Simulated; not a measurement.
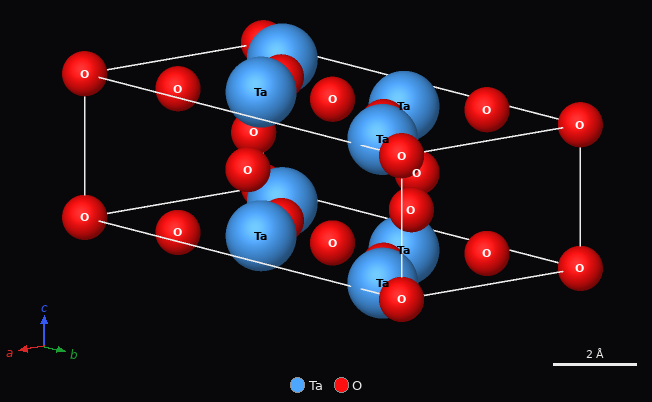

The image is a spheres-only drawing of a crystal, viewed from a general direction. The conventional unit cell is drawn as a box.

Ta₂O₅, space group Pbam (No. 55), a = 5.60 Å, b = 12.13 Å, c = 3.56 Å, α = 90.00°, β = 90.00°, γ = 90.00°.

The calculation used an electronic-structure code, DFT, PBE0, plane waves, PAW, with 420 eV cutoff, 4×2×4 k-mesh, no spin polarisation.

Does it come out as a metal, or with a gap?

An insulator at this level, with a gap of 5.36 eV, direct.

Under what pressure is the structure?

The computed pressure is -0.7 GPa (stretched: it would shrink).

Its origin is a structure listed in the Materials Project. Earlier steps of the study, as a rule a relaxation of our own, may have changed the cell and positions, so they can lie some per cent off the listed ones. A calculation with the program used it as input.

Cost: the PBE0 single point behind this (14 atoms in its input) took 2 min (wall time) on one NVIDIA H100 GPU, with 2 threads of AMD EPYC 7R13 (Zen 3). The host was shared, and the program was a development build.
